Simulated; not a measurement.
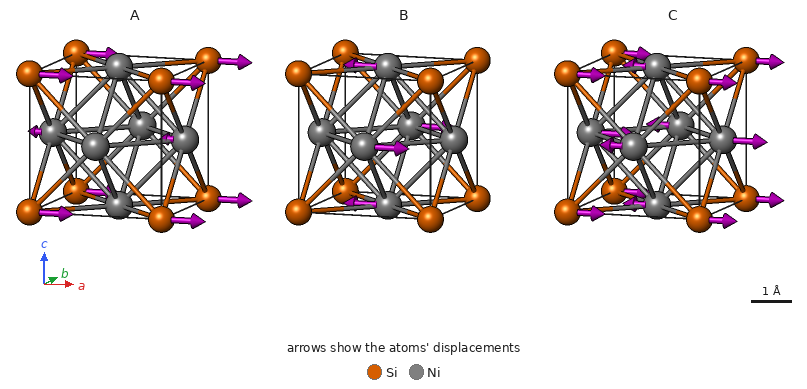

Three optical modes of a crystal of SiNi3 at the zone centre, in no order (one member of each degenerate set). Displacements are drawn as purple arrows; their common scale and sign are arbitrary. A ball-and-stick model of the cell of the calculation, seen slightly off an axis.

Computed with DFT PBE, scalar-relativistic, plane waves, PAW. Set-up: plane-wave cutoff 420 eV; k-point mesh 14 × 14 × 14; occupations fermi dirac; smearing width 0.15 eV; no spin polarisation.

The frequencies depend somewhat on the k-mesh and the smearing.

Q: Rank the modes by frequency, softest first.

A: B (190 cm⁻¹), A (225 cm⁻¹), C (317 cm⁻¹). B, T₂u: The Si atoms stay at rest; all motion is along a; atoms of one kind move against one another, with no net shift of their sublattice. A, T₁u: All motion is along a; the kinetic energy is shared as Si 72 %, Ni 28 %. C, T₁u: All motion is along a; the kinetic energy is shared as Ni 86 %, Si 14 %. The crystal is metallic in this run.

Limits of the set-up: an element that often carries a moment was run without spin polarisation.

Timing: the PBE phonon run behind this took 15 min on one thread of Intel Xeon at 2.5 GHz (Skylake/Cascade Lake), with a peak memory of 2 GiB. Launch command: `dft run input.yaml --threads 1 --pin off --max-ram 2560MiB --backend cpu --events-out ev --progress --plain --runs-dir out`. The host was shared with other jobs. The program was a development build.
